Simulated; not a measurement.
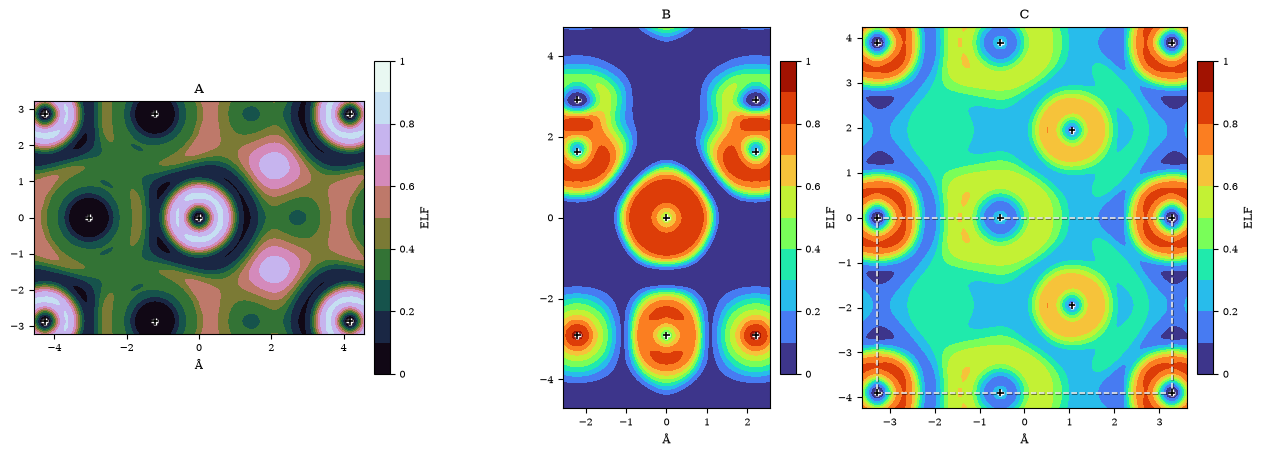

The ELF of 3 systems, each on a plane through atoms (crosses mark nuclei in the plane).

Computed with DFT PBEsol, scalar-relativistic, plane waves, PAW.

System 1: Zr₅Sn₃, the (100) plane of the conventional cell. Space group P6₃/mcm; a cell that goes back to a database of computed crystals (as listed there, or changed since), not necessarily the ambient phase.

```cif
data_structure
_symmetry_space_group_name_H-M 'P 1'
_symmetry_Int_Tables_number 1
_cell_length_a 8.4371
_cell_length_b 8.4371
_cell_length_c 5.7346
_cell_angle_alpha 90.000
_cell_angle_beta 90.000
_cell_angle_gamma 120.000
_cell_volume 353.52
loop_
_atom_site_label
_atom_site_type_symbol
_atom_site_fract_x
_atom_site_fract_y
_atom_site_fract_z
_atom_site_occupancy
Zr1 Zr 0.33333 0.66667 0.00000 1
Zr2 Zr 0.66667 0.33333 0.50000 1
Zr3 Zr 0.66667 0.33333 0.00000 1
Zr4 Zr 0.33333 0.66667 0.50000 1
Zr5 Zr 0.24753 0.00000 0.25000 1
Zr6 Zr 0.24753 0.24753 0.75000 1
Zr7 Zr 0.00000 0.75247 0.75000 1
Zr8 Zr 0.00000 0.24753 0.25000 1
Zr9 Zr 0.75247 0.75247 0.25000 1
Zr10 Zr 0.75247 0.00000 0.75000 1
Sn1 Sn 0.60808 0.00000 0.25000 1
Sn2 Sn 0.60808 0.60808 0.75000 1
Sn3 Sn 0.00000 0.39192 0.75000 1
Sn4 Sn 0.00000 0.60808 0.25000 1
Sn5 Sn 0.39192 0.39192 0.25000 1
Sn6 Sn 0.39192 0.00000 0.75000 1
```

System 2: ZrAsRu, the (010) plane of the conventional cell. Space group P-62m; a cell that goes back to a database of computed crystals (as listed there, or changed since), not necessarily the ambient phase; computed without spin polarisation.

System 3: KCdCO₃F, the (110) plane of the conventional cell. Space group P-6m2.

### Match each panel to its system.

Panel A is system 1, Zr₅Sn₃: the plane holds Zr and Sn. Panel B is system 3, KCdCO₃F: the plane holds K, Cd, C, O and F. C–O (1.29 Å): the ELF peaks at about 0.85 between the atoms. Panel C is system 2, ZrAsRu: the plane holds Zr, As and Ru. As–Ru (2.52 Å): the ELF is about 0.35 at the midpoint.

Wall-clock times: PBEsol cell relaxation (7 atoms), 63 s on 2 threads; PBEsol single point (2 runs, 9 to 16 atoms), 3 to 3.7 min each on 4 threads. They ran on Arm Neoverse N1. Launch command of the longest: `dft run input.yaml --threads 4 --pin off --max-ram 10240MiB --backend cpu --events-out ev --progress --plain --runs-dir out`. This isn't a like-for-like benchmark. The hosts were shared with other jobs. The program was a development build.
